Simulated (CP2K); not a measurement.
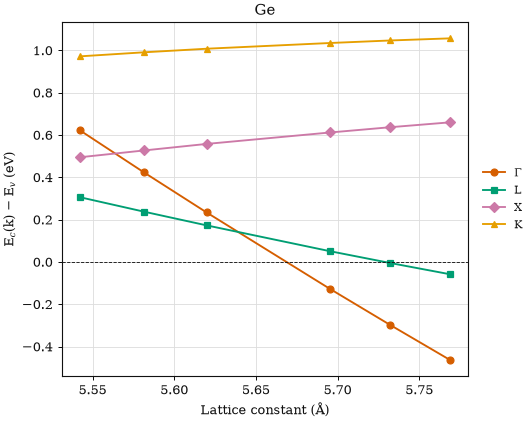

Lowest conduction level at each named k point, counted from the valence-band top at Γ. A negative value at Γ means that the s-like level, then filled, lies under the p-like triplet: the bands are inverted and there is no gap.

System: diamond-type Ge, space group Fd-3m, 2 atoms in the primitive cell. The cell is scaled uniformly. Computed with CP2K: PBEsol, POTENTIAL_UZH Ge GTH-PBE-q4; TZVP-MOLOPT-PBE-GTH basis, no spin polarisation, no spin-orbit coupling, 8×8×8 k mesh, Fermi-Dirac smearing of 0.05 eV.

Q: How does each level move from a = 5.542 Å to a = 5.769 Å?

A: Γ falls by 1.08 eV, L falls by 0.37 eV, X rises by 0.16 eV and K rises by 0.09 eV.

Q: Where does the gap at Γ close?

A: The gap at Γ closes near a = 5.669 Å, by interpolation; on the side of negative values the bands are inverted.

Q: Does the lowest of these conduction levels change place?

A: Going by straight lines between the points, the lowest is the one at L up to about a = 5.639 Å and the one at Γ beyond. With the valence top at Γ, the lowest of these transitions turns from indirect to direct near a = 5.639 Å.

The values:
```csv
cell,Γ (eV),L (eV),X (eV),K (eV)
a = 5.542 Å,0.62,0.31,0.49,0.97
a = 5.581 Å,0.42,0.24,0.53,0.99
a = 5.620 Å,0.23,0.17,0.56,1.01
a = 5.695 Å,−0.13,0.05,0.61,1.04
a = 5.732 Å,−0.30,0.00,0.64,1.05
a = 5.769 Å,−0.46,−0.06,0.66,1.06
```

The potentials were made for another functional. The basis of atomic orbitals isn't converged, which shifts gaps and empty levels. Spin-orbit coupling is left out, which matters for Ge. LDA, GGA and most meta-GGA functionals understate gaps. Measured Ge has an indirect gap, with the conduction bottom at L. Measured Ge has a positive gap at its own volume; this functional understates it.

Run times: 6 timed runs behind this (PBEsol single point; inputs of 2 atoms) needed 9.2 to 16 s of wall time each (median 15 s), on one thread of Arm Neoverse V1. Launch command: `OMP_NUM_THREADS=1 cp2k.psmp -i ge_eos.inp -o ge_eos.out`. The hosts were shared with other jobs.
